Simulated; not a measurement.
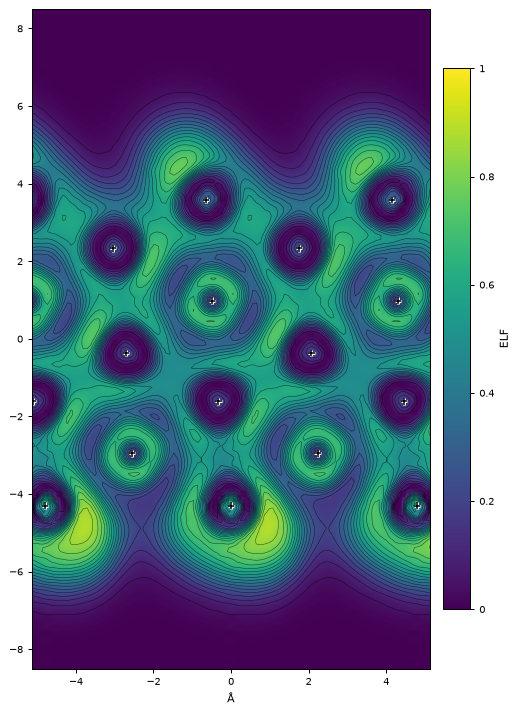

The ELF on a plane through atoms (crosses mark nuclei in the plane).

Method: DFT PBE, scalar-relativistic, plane waves, PAW.

Candidates:
A. Al8Ga8HN16 (cell charge +1, with a compensating background) (cell with a defect), a = 7.75 Å, b = 7.75 Å, c = 7.75 Å, α = 109.37°, β = 109.37°, γ = 109.68°. 
B. Al5Ru2 (slab), a = 4.45 Å, b = 4.79 Å, c = 23.60 Å, α = 90.00°, β = 90.00°, γ = 90.00°. Changed on purpose from its base cell (repeats removed: 1); not relaxed (largest force 0.8 eV/Å); computed without spin polarisation.
C. Mg15CdO16 (cell charge −1, with a compensating background) (cell with a defect), a = 7.37 Å, b = 7.37 Å, c = 7.37 Å, α = 109.47°, β = 109.47°, γ = 109.47°. Spin-polarised.

> Which system is this?

Candidate B: Al5Ru2 on the (100) plane of the calculation cell, a cut from vacuum to vacuum, which holds Al and Ru. Al–Ru (2.60 Å): the ELF is about 0.45 at the midpoint. Al–Al (2.71 Å): the ELF is about 0.50 at the midpoint.

Wall times: PBE single point (14 atoms), 51 s on 2 threads; PBE relaxation (2 runs, 32 to 33 atoms), 2.5 to 3 min each on 4 threads. They ran on Intel Xeon at 2.5 GHz (Skylake/Cascade Lake) or Intel Xeon at 2.7 GHz. Each time covers all that its run computed. The hosts were shared, so the times are rough. The program was a development build.
